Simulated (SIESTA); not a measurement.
# Energy of HoSb along an even scaling of the cell

System: HoSb (Fm-3m, 2 atoms in the cell).
Method: Kohn-Sham DFT of a periodic cell, PBE, PseudoDojo 0.4 standard with PseudoDojo 3+ lanthanides (4f in the core), converted to PSML, spin-polarised (SIESTA 5.4.2).

The 7 runs differ only in the geometry, by an even scaling of the cell at fixed fractional positions. The structure derives from an entry of the Crystallography Open Database.

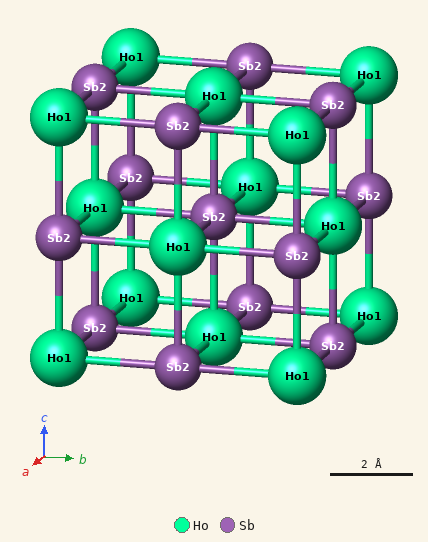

Figure 1. The structure of run 4 (ball-and-stick view of the cell 4 times as large as that of the calculation, set on its symmetry axes, seen slightly off an axis; atoms are numbered from 1 in the order of the input).

**The input of run 4**
```
SystemName                      HoSb
SystemLabel                     HoSb
NumberOfSpecies                 2
NumberOfAtoms                   2
%block ChemicalSpeciesLabel
  1  67 Ho
  2  51 Sb
%endblock ChemicalSpeciesLabel
%include structure.fdf

%block kgrid.MonkhorstPack
    8   0   0  0.0
    0   8   0  0.0
    0   0   8  0.0
%endblock kgrid.MonkhorstPack
XC.Functional                   GGA
XC.Authors                      PBE
PAO.BasisSize                   DZP
PAO.EnergyShift                 0.002 Ry
Mesh.Cutoff                     800 Ry
Spin                            polarized
%block DM.InitSpin
    1   4.000
    2   0.000
%endblock DM.InitSpin
OccupationFunction              FD
ElectronicTemperature           0.05 eV
MaxSCFIterations                200
SCF.MustConverge                false
SCF.Mixer.Method                Pulay
SCF.Mixer.Weight                0.1
SCF.Mixer.History               10
SCF.DM.Tolerance                5.0e-05
SCF.H.Tolerance                 1.0e-03 eV
WriteForces                     true
Charge.Mulliken                 end
Charge.Hirshfeld                end
Charge.Voronoi                  end
SaveRho                         true
SaveElectrostaticPotential      true
%block SyntheticAtoms
  1
  6 6 5 5
  2.0 0.0 1.0 0.0
%endblock SyntheticAtoms
```

**File structure.fdf of run 4**
```
LatticeConstant                 1.0 Ang
%block LatticeVectors
     0.0000000000     3.0650000000     3.0650000000
     3.0650000000     0.0000000000     3.0650000000
     3.0650000000     3.0650000000     0.0000000000
%endblock LatticeVectors
AtomicCoordinatesFormat         Fractional
%block AtomicCoordinatesAndAtomicSpecies
     0.0000000000     0.0000000000     0.0000000000  1  Ho
     0.5000000000     0.5000000000     0.5000000000  2  Sb
%endblock AtomicCoordinatesAndAtomicSpecies
```

Command:
```bash
siesta HoSb.fdf > HoSb.out 2>&1
```

Run 5 has the same physical settings and fractional positions; its lattice vectors (Å) are:
```
   0.000000    3.085299    3.085299
   3.085299    0.000000    3.085299
   3.085299    3.085299    0.000000
```

**Results, with one run withheld**

| run | volume per atom (Å³) | free energy per atom, from the lowest run given (meV) | pressure (GPa) |
| --- | --- | --- | --- |
| 1 | 27.066 | 37.94 | 6.10 |
| 2 | 27.642 | 19.27 | 4.32 |
| 3 | 28.217 | 6.80 | 2.68 |
| 4 | 28.793 | 0.00 | 1.22 |
| 5 | 29.369 | ? | ? |
| 6 | 29.945 | 0.59 | −1.27 |
| 7 | 30.521 | 7.16 | −2.35 |

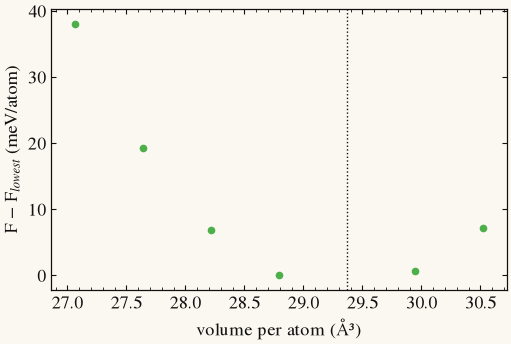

Figure 2. Free energy per atom of the runs given; the dotted line marks run 5.

What should run 5 give?

A cubic polynomial in V^(−2/3) (the Birch–Murnaghan form), fitted to the 6 runs given, misses them by at most 0.04 meV per atom. With x = V^(−2/3) − 0.10679 Å⁻², it reads F = 1.1294 + 3844.3 x + 1.2026e+06 x² + 3.8948e+06 x³ (meV per atom). At run 5 it gives −1.94 meV per atom, and the run itself gives −1.96. The slope of the fit gives a pressure −dF/dV of −0.11 GPa there, and the run prints −0.11 GPa. The fit has its minimum at 29.316 Å³ per atom, where V d²F/dV² gives 63.6 GPa: the bulk modulus at this level, since symmetry fixes the shape and the positions.

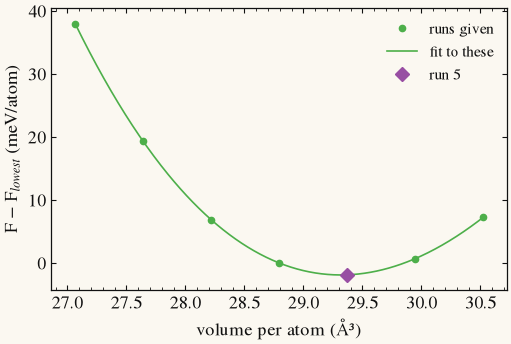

Figure 3. The fit and the withheld run.

**Some lines of the output (run 5)**
```
[...]
outcell: Cell volume (Ang**3)        :     58.7383
stepf: Fermi-Dirac step function
siesta: Etot    =     -3677.287692
siesta: FreeEng =     -3677.288907
        iscf     Eharris(eV)        E_KS(eV)     FreeEng(eV)     dDmax    Ef(eV) dHmax(eV)
siesta: E_KS(eV) =            -3678.1155
siesta: E_KS - E_eggbox =     -3678.1155
siesta: Etot    =     -3678.115502
siesta: FreeEng =     -3678.118093
siesta:         Fermi =      -4.541598
siesta: Cell volume =         58.738331 Ang**3
    Orbital volume contribution        =           3.450922 eV
```

Notes: Points of doubt noted for this run: mulliken charges of long orbitals; trivalent lanthanide file without f moment. With a small basis of atomic orbitals these values can differ much from converged plane-wave results.

Timing: 7 timed runs behind this (PBE single point; inputs of 2 atoms) took 2.6 to 3 min of wall time each (median 2.8 min), on one thread of Arm Neoverse V1. The hosts were shared, so the times are rough.
